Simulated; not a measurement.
Zn₂₃CuO₂₄ (cell with a defect)

```yaml
crystal:
  lattice:
    - [-3.27939, -5.68007, 5.29323]
    - [6.55878, 0.00000, 5.29323]
    - [-3.27939, 5.68007, 5.29323]
  atoms:
    - { symbol: Cu, position: [0.66823, 0.50156, 0.33490] }
    - { symbol: Zn, position: [0.50061, 0.33394, 0.66556] }
    - { symbol: Zn, position: [0.83286, 0.66660, 0.00190] }
    - { symbol: Zn, position: [0.50061, 0.83223, 0.16727] }
    - { symbol: Zn, position: [0.83326, 0.16856, 0.49953] }
    - { symbol: Zn, position: [0.99890, 0.33394, 0.16728] }
    - { symbol: Zn, position: [0.33523, 0.66619, 0.49993] }
    - { symbol: Zn, position: [0.66654, 0.00043, 0.83354] }
    - { symbol: Zn, position: [0.16688, 0.49987, 0.83376] }
    - { symbol: Zn, position: [0.16709, 0.00021, 0.33320] }
    - { symbol: Zn, position: [0.99998, 0.83331, 0.66665] }
    - { symbol: Zn, position: [0.33243, 0.16576, 0.99909] }
    - { symbol: Zn, position: [0.49996, 0.16731, 0.33232] }
    - { symbol: Zn, position: [0.33323, 0.00009, 0.66606] }
    - { symbol: Zn, position: [0.66565, 0.33329, 0.00064] }
    - { symbol: Zn, position: [0.33398, 0.49898, 0.16662] }
    - { symbol: Zn, position: [0.66767, 0.83432, 0.50045] }
    - { symbol: Zn, position: [0.83334, 0.99992, 0.16708] }
    - { symbol: Zn, position: [0.16659, 0.33374, 0.50001] }
    - { symbol: Zn, position: [0.50041, 0.66668, 0.83326] }
    - { symbol: Zn, position: [0.99940, 0.16657, 0.83342] }
    - { symbol: Zn, position: [0.00098, 0.66712, 0.33434] }
    - { symbol: Zn, position: [0.83379, 0.50101, 0.66765] }
    - { symbol: Zn, position: [0.16675, 0.83273, 0.99990] }
    - { symbol: O, position: [0.79650, 0.62983, 0.46316] }
    - { symbol: O, position: [0.62651, 0.45949, 0.79302] }
    - { symbol: O, position: [0.96004, 0.79304, 0.12713] }
    - { symbol: O, position: [0.62616, 0.95969, 0.29318] }
    - { symbol: O, position: [0.95971, 0.29380, 0.62670] }
    - { symbol: O, position: [0.12635, 0.45984, 0.29283] }
    - { symbol: O, position: [0.46046, 0.79337, 0.62637] }
    - { symbol: O, position: [0.79272, 0.12644, 0.96029] }
    - { symbol: O, position: [0.29363, 0.62605, 0.95977] }
    - { symbol: O, position: [0.29310, 0.12696, 0.45938] }
    - { symbol: O, position: [0.12654, 0.95988, 0.79321] }
    - { symbol: O, position: [0.45849, 0.29182, 0.12516] }
    - { symbol: O, position: [0.62584, 0.29325, 0.45824] }
    - { symbol: O, position: [0.45971, 0.12693, 0.79210] }
    - { symbol: O, position: [0.79157, 0.45917, 0.12658] }
    - { symbol: O, position: [0.45991, 0.62490, 0.29250] }
    - { symbol: O, position: [0.79369, 0.96183, 0.62664] }
    - { symbol: O, position: [0.95992, 0.12654, 0.29322] }
    - { symbol: O, position: [0.29320, 0.45989, 0.62659] }
    - { symbol: O, position: [0.62656, 0.79326, 0.95987] }
    - { symbol: O, position: [0.12544, 0.29305, 0.96027] }
    - { symbol: O, position: [0.12849, 0.79331, 0.46035] }
    - { symbol: O, position: [0.95997, 0.62702, 0.79516] }
    - { symbol: O, position: [0.29360, 0.95877, 0.12638] }
```

Spin-polarised.

The calculation used an electronic-structure code, DFT PBE, scalar-relativistic, plane waves, PAW.

In a PAW calculation such maps are meaningful between the atoms, not at the nuclei.

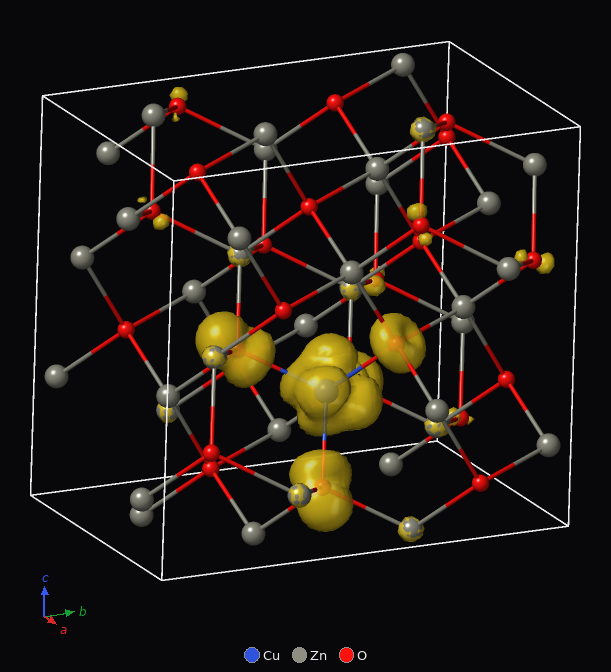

Figure 1. Isosurfaces of the spin density (up minus down) at +0.015 (yellow) and −0.015 e/Å³ (cyan), seen slightly off an axis. Sticks mark near contacts.

**Where is the spin, and how is it ordered?**

The largest spin moments sit on Cu: +0.6 μB in one cell of 48 atoms, with smaller moments on other sites: O (up to +0.08 μB): with much of the spin spread outside that site. The cell of the calculation (48 atoms) carries 1.0 μB of net spin moment. Only one sign reaches the isovalue.

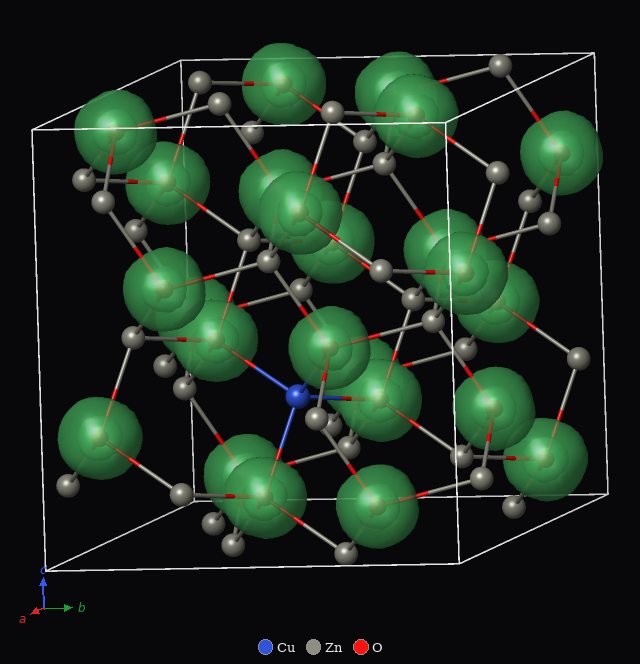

Figure 2. Isosurface of the electron localisation function at 0.75 (green), seen slightly off an axis. Only the valence region is drawn (cores and ρ < 0.01 e/Å³ removed). Sticks mark near contacts.

**Describe the localisation domains.**

At this value the surface marks out 24 regions wrapped around O (the valence shell of each), counted in one cell of 48 atoms. Any copies at cell faces, edges or corners count once. Along the contacts the grid gives the following. Zn–O (1.99 Å): the ELF peaks at about 0.85 in the valence shell of O, 0.6 Å from its nucleus, and is about 0.25 at the midpoint: no shared electron pair shows on this line. Cu–O (2.00 Å): the ELF peaks at about 0.85 in the valence shell of O, 0.6 Å from its nucleus, and is about 0.20 at the midpoint: no localised pair shows between them.

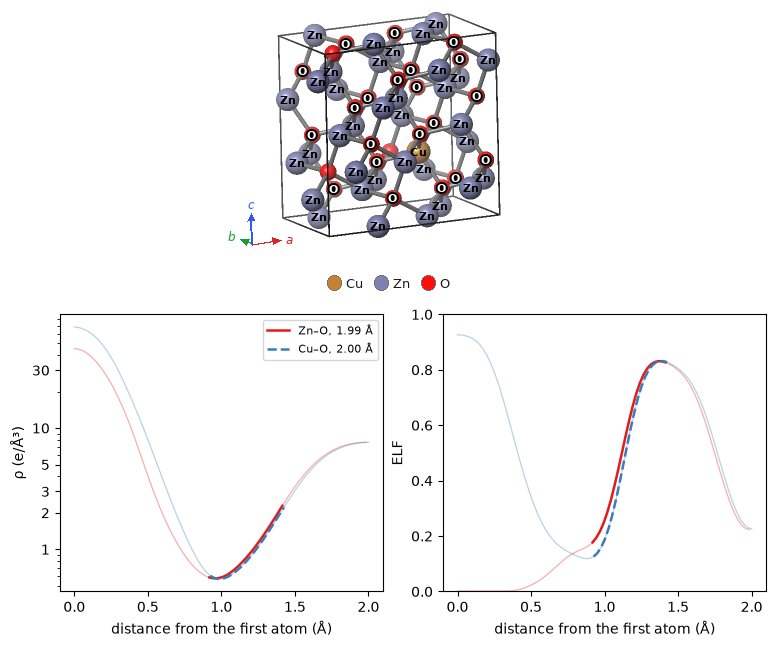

Figure 3. Valence pseudo-density and electron localisation function along straight lines between neighbouring atoms. Thin, pale parts lie inside the atomic spheres. The structure is drawn too.

**What can be read from the curves?**

Zn–O (1.99 Å): ρ is about 0.58 e/Å³ halfway; the ELF peaks at about 0.85 in the valence shell of O, 0.6 Å from its nucleus, and is about 0.25 at the midpoint: no shared electron pair shows on this line.
Cu–O (2.00 Å): ρ is about 0.57 e/Å³ halfway; the ELF peaks at about 0.85 in the valence shell of O, 0.6 Å from its nucleus, and is about 0.20 at the midpoint; no localised pair shows between them.

Run time: a run of the PBE relaxation behind this (48 atoms in its input) needed 4.1 min (wall time) on 4 threads of Arm Neoverse V2, with a peak memory of 3.1 GiB. The command was `dft run input.yaml --threads 4 --pin off --max-ram 6144MiB --backend cpu --events-out ev --progress --plain --runs-dir out`. The host was shared, so the time is rough. The program was a development build.
